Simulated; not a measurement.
This input was run:

```yaml
crystal:
  lattice:
    - [0.0, 2.6045, 2.6045]
    - [2.6045, 0.0, 2.6045]
    - [2.6045, 2.6045, 0.0]
  atoms:
    - { symbol: Mn, position: [0.0, 0.0, 0.0], spin: 4.0 }
    - { symbol: S, position: [0.5, 0.5, 0.5] }
kpoints:
  mp_grid: { grid: [7, 7, 7] }
scf:
  occupations: { method: fermi_dirac, width: 0.05 }
hamiltonian:
  xc: pbe
  pseudopotentials: { kind: all_electron, lapw: { basis_error: 0.001 } }
magnetization:
  spin_polarized: true
output:
  forces: true
  stress: true
  eigenvalues: true
  dos: { projected: false, de: 0.1, e_range: [-20, 8] }
```

System: rocksalt MnS, space group Fm-3m, 2 atoms in the primitive cell.

Computed with an electronic-structure code: PBE, all-electron LAPW, collinear spin, ferromagnetic start, no spin-orbit coupling, 7×7×7 k mesh in the self-consistent step, Fermi-Dirac smearing of 0.05 eV.

What does the calculation give for the electronic structure?

It is a metal. The density of states at the Fermi level is about 0.79 per eV and cell (mean within 0.25 eV), or 0.4 per atom. At the Fermi level spin up gives about 0.38 and spin down about 0.41 states per eV, a polarisation (up − down)/(up + down) of about 0.0. The two spin channels differ: the cell has a net moment of 4.7 μB, with spin up in the majority.

The density of states comes from the program's own step for it, whose mesh and broadening can differ from those of the self-consistent step. The run ends ferromagnetic, with 4.69 μB a cell. A cell with one magnetic atom can't hold antiferromagnetic order, which such compounds often take. Semilocal functionals often make such compounds metallic where correlation or magnetic order opens a gap, which also shifts bond lengths. The k mesh is thin for a metal, so its Fermi level is uncertain. The cell is at −3 GPa in this functional. The k mesh is thin for a density of states, so fine features aren't converged.

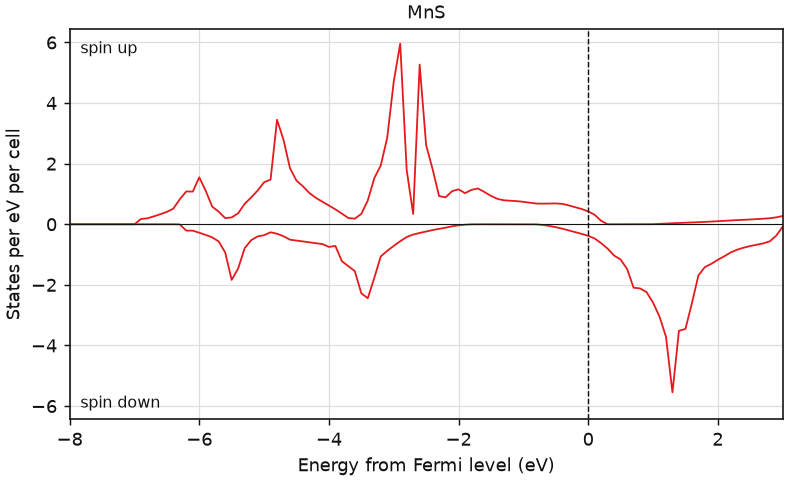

Density of states. Energies are counted from the Fermi level. Spin-down states are drawn negative.

The run behind this (2 atoms in its input) took 4 s (wall time) on 2 threads of Intel Xeon Platinum 8488C (Sapphire Rapids), with a peak memory of 0.4 GiB. Command: `dft run input.yaml --threads 2 --pin off --max-ram 6144MiB --backend cpu --events-out ev --progress --plain --runs-dir out`. The host was shared with other jobs. The program was a development build.
